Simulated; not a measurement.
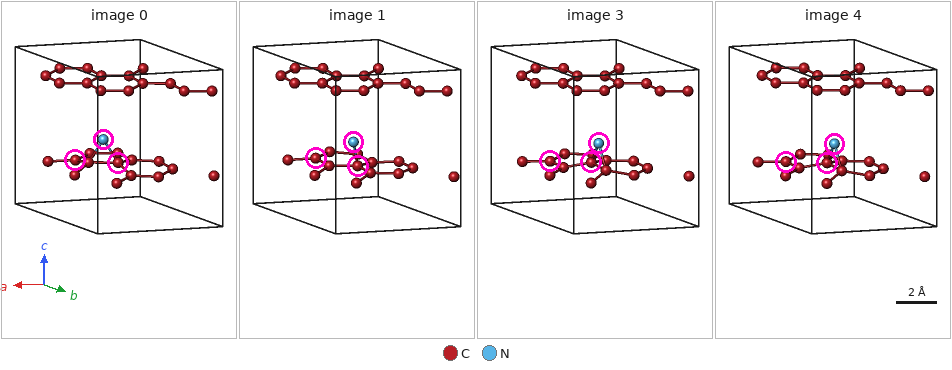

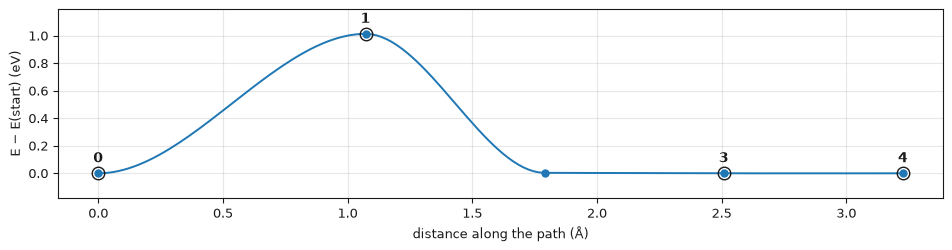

NEB run on a defect cell of composition C$_{28}$N (29 atoms in the cell). Images are numbered from 0 (start) to 4 (end). A ball-and-stick model of the simulation cell (origin moved), seen from a free direction. The atoms that move most are ringed. Bonds to atoms that aren't drawn are left out.

The calculation used DFT PBE, scalar-relativistic, plane waves, PAW. Run with plane-wave cutoff 420 eV; k-point mesh 4 × 4 × 3; Gaussian smearing 0.1 eV; 3 movable images; climbing image.

Question: What happens along the path, and what is the barrier?

Answer: The N atom travels furthest, 1.12 Å from end to end, along [−1 3 0], on a path that bends up to 0.19 Å away from the straight line. At the highest image its nearest neighbour (C) is 1.46 Å away, against 1.46 Å at the start, and the surrounding atoms stand up to 0.27 Å off the mean of their end positions. Breaking: C–N (1.46 → 2.45 Å). Forming: C–N (2.45 → 1.46 Å). The barrier is about 1.01 eV in both directions, with image 1 at the top; the ends have the same energy. The band converged in 13 iterations. The largest component of the band force went from 5.4 to 0.033 eV/Å. The climbing image converged on the top of the path. Its curvatures weren't checked.

Limits of the set-up: the cell has an odd number of electrons but was run without spin polarisation; the periodic images lie only 6.5 Å apart, so the values are limited by the cell's size.

A run of the PBE path search behind this (29 atoms in its input) took 10 min of wall time on 4 threads of Intel Xeon Platinum 8488C (Sapphire Rapids), with a peak memory of 2.9 GiB. Launch command: `dft run input.yaml --threads 4 --pin off --max-ram 8192MiB --backend cpu --events-out ev --progress --plain --runs-dir out`. The host was shared, and the program was a development build.
